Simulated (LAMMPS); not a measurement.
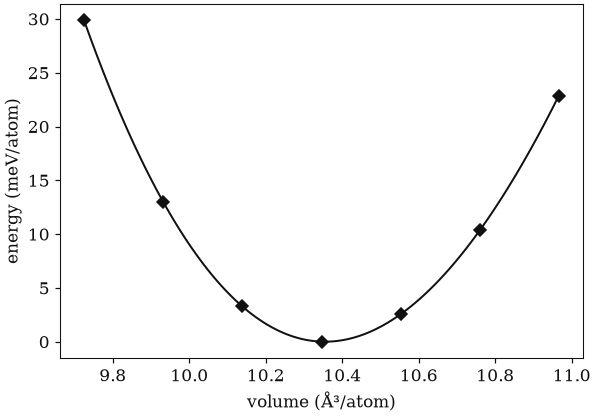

The picture above shows the energy against volume.

Calculation (LAMMPS 22 Jul 2025 update 4): interatomic potential or force field; energies at scaled volumes of the given cell, shape and fractions fixed unless a setting frees them, counted from the fit's minimum, third-order Birch-Murnaghan fit.

Q: For which of these solids was it computed?
A. SiC, F-43m (No. 216)
B. CdTe, F-43m (No. 216)
C. AlCu₃, Fm-3m (No. 225)

A: A, SiC: energy from 0.00 meV/atom to 29.88 meV/atom, V0 10.36 Å³/atom, B0 224 GPa. The others give: CdTe, energy from 0.54 meV/atom to 82.75 meV/atom, V0 34.1 Å³/atom, B0 36.3 GPa; AlCu₃, energy from 0.00 meV/atom to 23.31 meV/atom, V0 11.81 Å³/atom, B0 110 GPa.

For AlCu₃, limits of the calculation: cross terms by mixing rule.

Time and hardware: 3 timed runs behind this took 0.1 to 0.21 s of wall time each, on one thread of various Arm Neoverse and Intel Xeon processors. Launch command: `lmp -in in.lammps -log none -nocite`. The hosts were shared with other jobs, which can slow a run.
